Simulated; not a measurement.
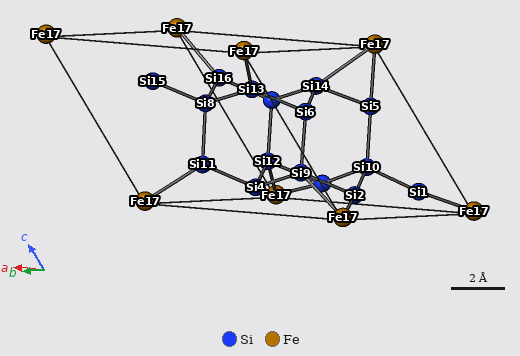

Figure 1. The structure as given in the input (ball-and-stick view of the cell of the calculation, seen at an oblique angle; atoms are numbered from 1 in the order of the input).

## Nudged elastic band, with input and output: FeSi₁₆ (charge +1) (part 1 of 5)

The run: nudged elastic band of FeSi₁₆ (defect cell, 17 atoms in the cell, total charge +1). Method and program: DFT PBEsol, scalar-relativistic, plane waves, PAW, spin-polarised.

The structure derives from a Materials Project entry. The run did not end well. It belongs to a series of runs on one base structure; here: climbing-image band for the jump of Fe by 2.14 A. Figures and captions count atoms from 1; the log counts them from 0 in places.

### What the program printed
```
Warning: neb: disabling space-group detection — the band's intermediate images generally break the endpoint symmetry, so no spatial operation reduces the k-mesh or symmetrises the density, except that a semilocal band can use its path's symmetry ahead of convergence; time reversal is kept, so that k and −k are solved as one point where they differ and the mesh holds both, and exact exchange and, on two spinor components, a DFT+U term hold to it where the run has them: on two components no moment then forms, and a state that bears one, which a typed moment (crystal.atoms[].spin; refused beside efield: under a hybrid functional) reaches, can lie lower, under hf by electronvolts; crystal.symmetry.detect: false (a key that needs symmetry detection or time reversal refuses this as the deck is read) with time_reversal: false beside it drops time reversal too
Engine: dft, x86_64-unknown-linux-gnu
Pseudopotentials: kind: paw
Pseudopotential: Si, paw, valence charge 4, recommended cutoff 420 eV (normal), Si.paw
Pseudopotential: Fe, paw, valence charge 16, recommended cutoff 420 eV (normal), Fe.paw
Functional definition: PBEsol
  exchange = pbesol_x
  correlation = pbesol_c
parallel-image band execution: 3 concurrent image workers
NEB image 0
Crystal: 17 atoms, lattice volume = 320.885 Å³
Basis set: ecut = 420 eV, 6231 PW (Γ), exchange–correlation on 108×108×108 points (8 copies of the dense FFT grid, shifted against one another)
Bands: 58, of which v1, the nominal top of the filled ones, is band 40 counted from 1 (39 counted from 0)
Symmetry: 1 space group operations
k-points: 14 of 27 (time reversal used)
Non-local potential: Si, projectors of the file, l = 0: 2, l = 1: 2, l = 2: 2
Non-local potential: Fe, projectors of the file, l = 0: 3, l = 1: 2, l = 2: 3, l = 3: 1
PAW form: soft (Blöchl's): semilocal exchange-correlation on the pseudo side does not see the compensation charge
PAW frozen core: Si, regenerated for the run's functional, and the local potential with it (the file was generated under x = pbe(κ = 0.804, μ = 0.2195149727645171), c = pbe(β = 0.06672455060314922))
PAW frozen core: Fe, regenerated for the run's functional, and the local potential with it (the file was generated under x = pbe(κ = 0.804, μ = 0.2195149727645171), c = pbe(β = 0.06672455060314922))
PAW one-centre angular grid: Si, 110 points (default); XC on 64 Gauss nodes
PAW one-centre angular grid: Fe, 590 points (default); XC on 64 Gauss nodes
Initial density: superposition of atomic densities (chi_scale 0.1, normalization cell)
Starting moments: Σ|m| = 2.3 μB on 1 of 17 sites
Initial wavefunctions: pseudopotential atomic-orbital guess
Functional: x = pbesol(κ = 0.804, μ = 0.12345679012345678), c = pbesol(β = 0.046)
SCF iter   1: F=—  HF=-14411.582186 eV  |F-HF|=—  |Δ(HF+E_count)|=         —  Δρ=1.25e-1 (↑4.56e-2 ↓1.25e-1)  dr2=1.30e2  dr2_m=5.05e0  M=0.703 μB ∫|m|=0.783 μB  β_m=0.30  ethr=3.10e-3  ⟨swp⟩=6.9  Hψ=7686  notcnv=0  defer=50
preconditioner: auto → Resta (q_TF=auto, 2.160 Å⁻¹)  ε∞=5.7  [insulator: Δε(μ)=0.023 eV  Ē_g=8.080 eV  σ=0.020 eV  W_gap=0.57  n_scr=58 (ndim 8)  ℏωp=17.5 eV  f_vac=0.000  D(μ)=7.79/eV (n_scr^D=58)  ε∞_Penn≈5.7]
spin=Collinear: Resta preconditioning applied to the charge; magnetization (m = ρ↑ − ρ↓) channel mixes plain (no charge-response kernel on spin).
SCF iter   2: F=—  HF=-14415.941713 eV  |F-HF|=—  |Δ(HF+E_count)|=    4.36e0  Δρ=1.57e-1 (↑1.57e-1 ↓1.04e-1)  dr2=2.58e2  dr2_m=2.14e0  M=1.222 μB ∫|m|=1.237 μB  β_m=0.30  ethr=3.10e-3  ⟨swp⟩=4.9  Hψ=4256  notcnv=0  defer=334
preconditioner: auto → Kerker (q_TF=auto, 2.160 Å⁻¹)  [metal: Δε(μ)=0.019 eV  Ē_g=7.947 eV  σ=0.020 eV  W_gap=0.50  n_scr=58 (ndim 8)  ℏωp=17.5 eV  f_vac=0.000  D(μ)=8.05/eV (n_scr^D=58)]
spin=Collinear: Kerker preconditioning applied to the charge; magnetization (m = ρ↑ − ρ↓) channel mixes plain (no charge-response kernel on spin).
SCF iter   3: F=—  HF=-14400.457025 eV  |F-HF|=—  |Δ(HF+E_count)|=    1.55e1  Δρ=4.43e-2 (↑1.74e-2 ↓4.43e-2)  dr2=2.27e1  dr2_m=8.12e-1  M=0.111 μB ∫|m|=0.851 μB  β_m=0.30  ethr=3.10e-3  ⟨swp⟩=3.9  Hψ=3463  notcnv=0  defer=333
SCF iter   4: F=—  HF=-14404.837349 eV  |F-HF|=—  |Δ(HF+E_count)|=    4.38e0  Δρ=9.21e-2 (↑8.96e-2 ↓9.21e-2)  dr2=1.51e2  dr2_m=5.41e-2  M=2.206 μB ∫|m|=2.209 μB  β_m=1.00  ethr=3.10e-3  ⟨swp⟩=3.6  Hψ=3208  notcnv=0  defer=346
SCF iter   5: F=—  HF=-14398.335536 eV  |F-HF|=—  |Δ(HF+E_count)|=    6.50e0  Δρ=2.43e-2 (↑1.02e-2 ↓2.43e-2)  dr2=3.68e0  dr2_m=2.41e-1  M=0.632 μB ∫|m|=1.046 μB  β_m=0.30  ethr=3.10e-3  ⟨swp⟩=3.0  Hψ=3323  notcnv=0  defer=332
SCF iter   6: F=—  HF=-14398.558594 eV  |F-HF|=—  |Δ(HF+E_count)|=   2.23e-1  Δρ=3.25e-2 (↑1.66e-2 ↓3.25e-2)  dr2=1.04e1  dr2_m=2.14e-1  M=1.741 μB ∫|m|=1.922 μB  β_m=1.00  ethr=3.10e-3  ⟨swp⟩=2.9  Hψ=2230  notcnv=0  defer=323
SCF iter   7: F=—  HF=-14399.483367 eV  |F-HF|=—  |Δ(HF+E_count)|=   9.25e-1  Δρ=5.98e-2 (↑2.37e-2 ↓5.98e-2)  dr2=2.61e1  dr2_m=1.02e0  M=0.111 μB ∫|m|=0.860 μB  β_m=0.30  ethr=3.10e-3  ⟨swp⟩=3.1  Hψ=3093  notcnv=0  defer=344
SCF iter   8: F=—  HF=-14398.238696 eV  |F-HF|=—  |Δ(HF+E_count)|=    1.24e0  Δρ=8.30e-3 (↑8.30e-3 ↓4.30e-3)  dr2=2.90e-1  dr2_m=3.77e-2  M=0.887 μB ∫|m|=1.281 μB  β_m=1.00  ethr=3.10e-3  ⟨swp⟩=2.9  Hψ=3227  notcnv=0  defer=348
SCF iter   9: F=—  HF=-14398.264426 eV  |F-HF|=—  |Δ(HF+E_count)|=   2.57e-2  Δρ=5.58e-3 (↑2.08e-3 ↓5.58e-3)  dr2=3.50e-1  dr2_m=1.04e-2  M=0.684 μB ∫|m|=1.191 μB  β_m=0.30  ethr=3.67e-4  ⟨swp⟩=2.4  Hψ=2047  notcnv=0  defer=329
SCF iter  10: F=—  HF=-14398.252311 eV  |F-HF|=—  |Δ(HF+E_count)|=   1.21e-2  Δρ=2.09e-3 (↑2.09e-3 ↓1.67e-3)  dr2=1.25e-2  dr2_m=4.14e-3  M=0.707 μB ∫|m|=1.211 μB  β_m=1.00  ethr=3.67e-4  ⟨swp⟩=2.0  Hψ=1609  notcnv=0  defer=329
SCF iter  11: F=—  HF=-14398.252052 eV  |F-HF|=—  |Δ(HF+E_count)|=   2.59e-4  Δρ=6.42e-4 (↑3.89e-4 ↓6.42e-4)  dr2=2.34e-3  dr2_m=1.83e-4  M=0.704 μB ∫|m|=1.217 μB  β_m=1.00  ethr=1.59e-5  ⟨swp⟩=2.5  Hψ=2638  notcnv=0  defer=333
SCF iter  12: F=—  HF=-14398.255070 eV  |F-HF|=—  |Δ(HF+E_count)|=   3.02e-3  Δρ=3.30e-4 (↑2.20e-4 ↓3.30e-4)  dr2=1.17e-3  dr2_m=4.65e-5  M=0.704 μB ∫|m|=1.219 μB  β_m=1.00  ethr=2.97e-6  ⟨swp⟩=2.0  Hψ=1515  notcnv=0  defer=333
SCF iter  13: F=—  HF=-14398.256952 eV  |F-HF|=—  |Δ(HF+E_count)|=   1.88e-3  Δρ=1.63e-4 (↑1.14e-4 ↓1.63e-4)  dr2=7.03e-5  dr2_m=3.91e-5  M=0.704 μB ∫|m|=1.224 μB  β_m=1.00  ethr=1.48e-6  ⟨swp⟩=2.0  Hψ=1521  notcnv=0  defer=333
SCF iter  14: F=—  HF=-14398.258109 eV  |F-HF|=—  |Δ(HF+E_count)|=   1.16e-3  Δρ=1.38e-4 (↑7.47e-5 ↓1.38e-4)  dr2=1.05e-4  dr2_m=1.99e-5  M=0.704 μB ∫|m|=1.229 μB  β_m=1.00  ethr=8.89e-8  ⟨swp⟩=2.0  Hψ=2685  notcnv=0  defer=333
SCF iter  15: F=—  HF=-14398.258862 eV  |F-HF|=—  |Δ(HF+E_count)|=   7.53e-4  Δρ=7.72e-5 (↑6.96e-5 ↓7.72e-5)  dr2=2.33e-5  dr2_m=1.28e-5  M=0.704 μB ∫|m|=1.232 μB  β_m=0.30  ethr=8.89e-8  ⟨swp⟩=2.0  Hψ=2362  notcnv=0  defer=333
Mixer restart at iter 15: flushing history
spin-set hold released at iteration 15 (site moments' squared step at or under half its running peak, from the soft ceiling on): the magnetisation degrees of freedom join the quasi-Newton model from the next iteration; the mixer history was flushed
SCF iter  16: F=—  HF=-14398.259367 eV  |F-HF|=—  |Δ(HF+E_count)|=   5.05e-4  Δρ=1.37e-4 (↑1.37e-4 ↓7.47e-5)  dr2=4.45e-5  dr2_m=2.34e-5  M=0.704 μB ∫|m|=1.233 μB  β_m=0.65  ethr=2.95e-8  ⟨swp⟩=2.0  Hψ=2422  notcnv=0  defer=333
SCF iter  17: F=—  HF=-14398.260139 eV  |F-HF|=—  |Δ(HF+E_count)|=   7.72e-4  Δρ=5.63e-4 (↑4.42e-4 ↓5.63e-4)  dr2=3.73e-3  dr2_m=3.54e-5  M=0.704 μB ∫|m|=1.240 μB  β_m=0.33  ethr=2.95e-8  ⟨swp⟩=3.0  Hψ=2759  notcnv=0  defer=333  recentre
SCF iter  18: F=—  HF=-14398.259996 eV  |F-HF|=—  |Δ(HF+E_count)|=   1.43e-4  Δρ=1.13e-4 (↑1.13e-4 ↓8.66e-5)  dr2=5.64e-6  dr2_m=2.80e-5  M=0.704 μB ∫|m|=1.240 μB  β_m=0.77  ethr=2.95e-8  ⟨swp⟩=3.0  Hψ=2689  notcnv=0  defer=333
SCF iter  19: F=—  HF=-14398.260091 eV  |F-HF|=—  |Δ(HF+E_count)|=   9.51e-5  Δρ=5.25e-5 (↑2.47e-5 ↓5.25e-5)  dr2=3.81e-6  dr2_m=4.20e-6  M=0.704 μB ∫|m|=1.251 μB  β_m=0.88  ethr=7.14e-9  ⟨swp⟩=3.0  Hψ=2662  notcnv=0  defer=333
SCF iter  20: F=—  HF=-14398.260092 eV  |F-HF|=—  |Δ(HF+E_count)|=   1.15e-6  Δρ=1.49e-5 (↑1.49e-5 ↓1.28e-5)  dr2=8.49e-8  dr2_m=5.24e-7  M=0.704 μB ∫|m|=1.253 μB  β_m=0.94  ethr=1.27e-10  ⟨swp⟩=3.0  Hψ=5533  notcnv=0
SCF iter  21: F=—  HF=-14398.260092 eV  |F-HF|=—  |Δ(HF+E_count)|=   2.67e-7  Δρ=7.13e-6 (↑6.81e-6 ↓7.13e-6)  dr2=3.22e-7  dr2_m=1.12e-8  M=0.704 μB ∫|m|=1.254 μB  β_m=0.76  ethr=1.07e-10  ⟨swp⟩=4.2  Hψ=4652  notcnv=0
SCF iter  22: F=-14398.260092 eV  HF=-14398.260092 eV  |F-HF|=2.40e-8  |Δ(HF+E_count)|=   4.89e-8  Δρ=1.53e-6 (↑1.53e-6 ↓1.47e-6)  dr2=2.66e-8  dr2_m=1.70e-9  M=0.704 μB ∫|m|=1.254 μB  ethr=1.07e-10  ⟨swp⟩=2.0  Hψ=4256  notcnv=0
SCF 1 converged in 22 iterations: F = -14398.260092 eV  dr2 = 2.66e-8
  greatest PAW one-centre occupation: 1.002 electrons in one spin orbital (limit 2), on the Fe atom at site 16 (counted from 0), in its partial waves of l = 1
NSCF: frozen V_eff on 14 k-points
NEB image 4
```

Timing: the PBEsol path search behind this (17 atoms in its input) lasted 64 min of wall time on 4 threads of AMD EPYC 7B13 (Zen 3), with a peak memory of 2.6 GiB. Command: `dft run input.yaml --threads 4 --pin off --max-ram 10240MiB --backend cpu --events-out ev --progress --plain --runs-dir out`. The host was shared with other jobs. The program was a development build.
